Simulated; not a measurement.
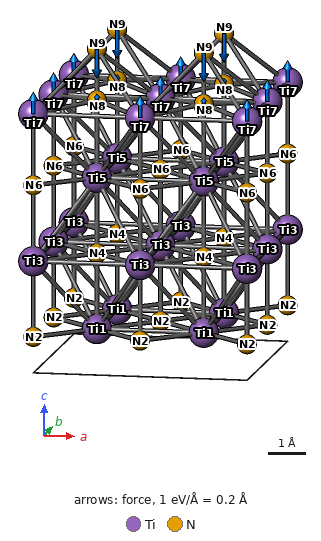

Starting geometry of a slab of composition Ti4N5 (cut from the Fm-3m phase) with the computed forces as blue arrows. The picture is a ball-and-stick view of the 2 × 2 repeat of the cell, outlined in the plane, without the vacuum, seen slightly off an axis.

Case: N put at a top N site. The slab is the (1 0 0) face of TiN with N on it. 4 atoms are held fixed.

Computed with DFT PBEsol, scalar-relativistic, plane waves, PAW.

Input file:
```yaml
crystal:
  lattice:
    - [2.9726300482, 0.0, 0.0]
    - [0.0, 2.9726300482, 0.0]
    - [0.0, 0.0, 25.305900595]
  atoms:
    - { symbol: Ti, position: [0.5, 0.5, 0.3358900414] }
    - { symbol: "N", position: [0.0, 0.0, 0.3358900414] }
    - { symbol: Ti, position: [0.0, 0.0, 0.4189523635] }
    - { symbol: "N", position: [0.5, 0.5, 0.4189523635] }
    - { symbol: Ti, position: [0.5, 0.5, 0.5020111271] }
    - { symbol: "N", position: [0.0, 0.0, 0.502497622] }
    - { symbol: Ti, position: [0.0, 0.0, 0.5807977525] }
    - { symbol: "N", position: [0.5, 0.5, 0.5871717098] }
    - { symbol: "N", position: [0.5, 0.5, 0.6432851049] }
basis:
  ecutwfc: 420
kpoints:
  mp_grid: { grid: [10, 10, 1] }
hamiltonian:
  xc: pbesol
scf:
  occupations: { method: gaussian, width: 0.1 }
output:
  forces: true
  eigenvalues: true
  write_density: true
  write_potential: true
  elf: true
  volumetric_format: npy
relax:
  adjacent_minimum: "off"
  f_tol: 0.03
  max_steps: 70
  constraints: [{ sites: [0, 1, 2, 3] }]
efield:
  axis: 3
  dipole_correction: true
  ramp_width: 0.04
```

Command:
```bash
dft run input.yaml --threads 2 --pin off --max-ram 5120MiB --backend cpu --events-out ev --progress --plain --runs-dir out
```

### What follows when this structure is relaxed?

It isn't relaxed: the largest force vector, on N9, is 4.14 eV/Å. The final displacements follow the starting forces only in part (cosine between the two patterns 0.77). Over 5 accepted moves (6 points after the start) the energy falls by 1.213 eV per cell of the calculation. The largest force component left free by the constraints goes from 4.1 to 0.02 eV/Å. 1 step only repeated the SCF at the same geometry. Ti7 moves most: 0.37 Å along the normal (+c). By element the largest moves are Ti 0.37 Å, N 0.28 Å. The lattice vectors keep their values. Some distances before and after: N6–Ti7 1.981 → 2.328 Å, Ti7–N9 2.630 → 2.299 Å, Ti5–Ti7 2.897 → 3.178 Å, Ti5–N8 2.155 → 1.948 Å. Among the angles between lasting bonds that change: Ti7–N9–Ti7 106.1° → 132.2°, Ti5–N8–Ti7 85.6° → 101.7°, Ti7–N8–N9 94.4° → 78.3°. The run took 81 s on 2 threads of Arm Neoverse V2, with other jobs on the host, peak memory 0.52 GiB.

Limits of the set-up: the cell has an odd number of electrons but was run without spin polarisation; the periodic images lie only 3.0 Å apart, so the values are limited by the cell's size.
